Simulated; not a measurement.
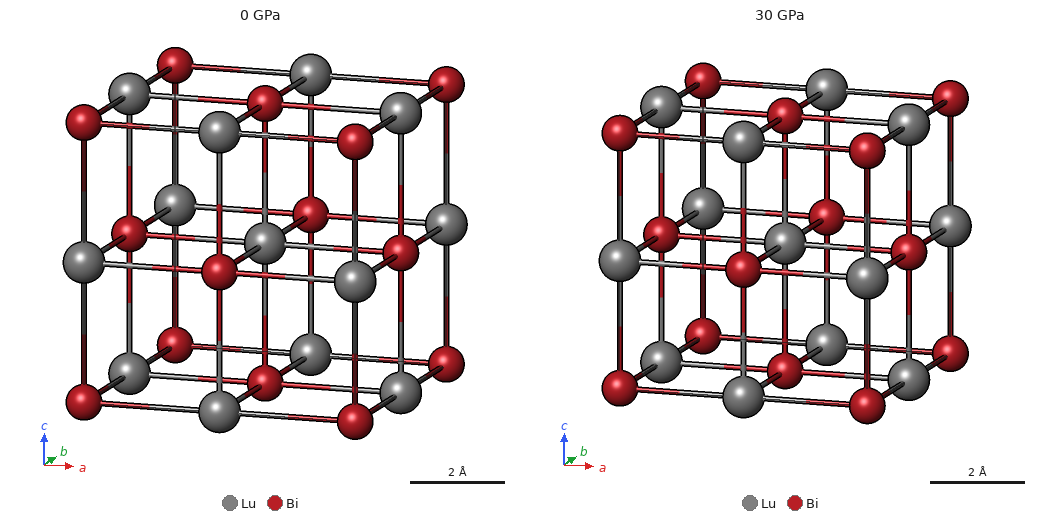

LuBi, rock salt (NaCl type), space group Fm-3m (No. 225), relaxed (cell and atoms) under a series of hydrostatic pressures; the conventional cell is drawn at the lowest and the highest, to one scale (sticks follow a distance rule). The start was a structure listed in the Materials Project. It needn't be the stable form of this composition.

Alike in all runs: unnamed code; functional PBEsol; potentials built-in PAW; cutoff 420 eV; k mesh 8 × 8 × 8 on the run's cell of 2 atoms; occupations fermi-dirac, width 0.05 eV; no spin polarisation; no spin-orbit coupling.

| pressure (GPa) | volume (Å³/atom) | a (Å) |
| --- | --- | --- |
| 0.0 | 28.850 | 6.134 |
| 2.0 | 27.981 | 6.072 |
| 5.0 | ? | ? |
| 10.0 | 25.418 | 5.880 |
| 20.0 | 23.350 | 5.716 |
| 30.0 | 21.879 | 5.594 |

Fit a third-order Birch-Murnaghan equation to the rows given and use it to fill in the volume that is left out.

The fit gives V0 = 28.85 Å³/atom, B0 = 60 GPa and B0′ = 4.2, which puts the volume at 5.0 GPa at 26.88 Å³/atom. The run gave volume 26.885 Å³/atom; a 5.991 Å.

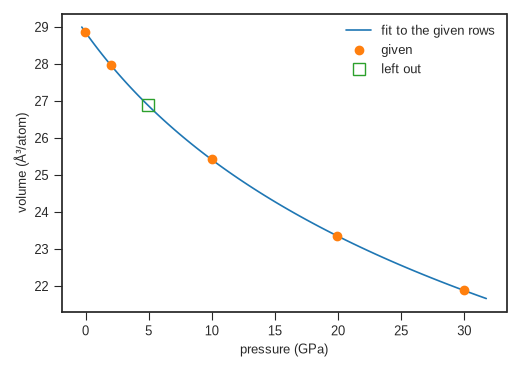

Volume against pressure, with the fit. The structure was kept in its own symmetry, so a change to another phase within this range wouldn't be seen.

Caveat: the plane-wave basis is chosen anew once the cell has moved, so the energies of steps on either side of that aren't comparable; spin-orbit coupling is left out, which matters for Bi, in volumes and forces too.

Timing: 6 timed runs behind this (PBEsol cell relaxation; inputs of 2 atoms) took 7.7 to 10 s of wall time each (median 9.2 s), on 2 threads of Arm Neoverse V2. Launch command: `dft run input.yaml --threads 2 --pin off --max-ram 5632MiB --backend cpu --events-out ev --progress --plain --runs-dir out`. The hosts were shared with other jobs. The program was a development build.
